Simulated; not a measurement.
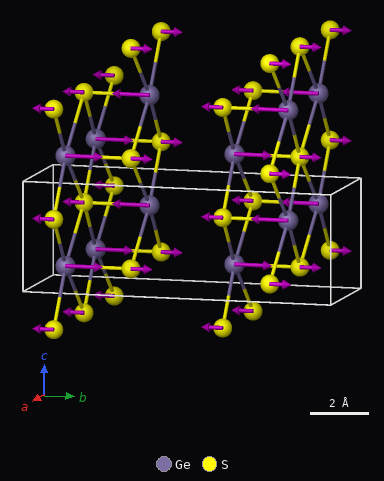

This is a relaxation of a crystal of GeS (built on the database_63 type). The starting structure is drawn; purple arrows show the displacements (the part carried along by the change of the cell is left out), magnified 50 times.

Style: ball-and-stick. Shown: the conventional cell (2 times the calculation's cell), repeated 1 × 1 × 2 with one cell outlined, slightly off an axis. Lengths and directions refer to the drawn axes.

Case: structure listed in a database for this formula (Cmcm, No. 63).

Computed with DFT PBE, scalar-relativistic, plane waves, PAW. (plane-wave cutoff 420 eV; k-point mesh 10 × 10 × 10; occupations gaussian; smearing width 0.02 eV; no spin polarisation; cell and atoms relaxed; force threshold 0.01 eV/Å; at most 80 steps)

Which element moves most?

Answer. Germanium: up to 0.027 Å, against 0.016 Å for sulfur.

What happened in the run?

Answer. Over 3 accepted moves (4 points after the start) the energy falls by 3.2 meV per atom. Largest force component: 0.24 eV/Å at the start, 0.0033 eV/Å at the end. Pressure: 1.56 GPa at the start and 0.01 GPa at the end. The SCF was repeated once at an unchanged geometry on a basis and grid sized afresh for the cell, which shifted the energy by 0.1 meV per atom at most. The largest moves relative to the cell, 0.027 Å, are those of Ge atoms. Largest moves by element: Ge 0.027 Å, S 0.016 Å. The volume changes by +3.1 %, with a 3.868 → 3.888 Å (+0.5 %), b 11.058 → 11.253 Å (+1.8 %), c 3.862 → 3.893 Å (+0.8 %). Among the contacts that change: Ge–S 2.351 → 2.381 Å, Ge–S 2.736 → 2.752 Å. The space group stays Cmcm (No. 63).

The PBE cell relaxation behind this (4 atoms in its input) needed 45 s (wall time) on one thread of AMD EPYC 9R45 (Zen 5), with a peak memory of 0.65 GiB. Command: `dft run input.yaml --threads 1 --pin off --max-ram 2560MiB --backend cpu --events-out ev --progress --plain --runs-dir out`. The host was shared, so the time is rough. The program was a development build.
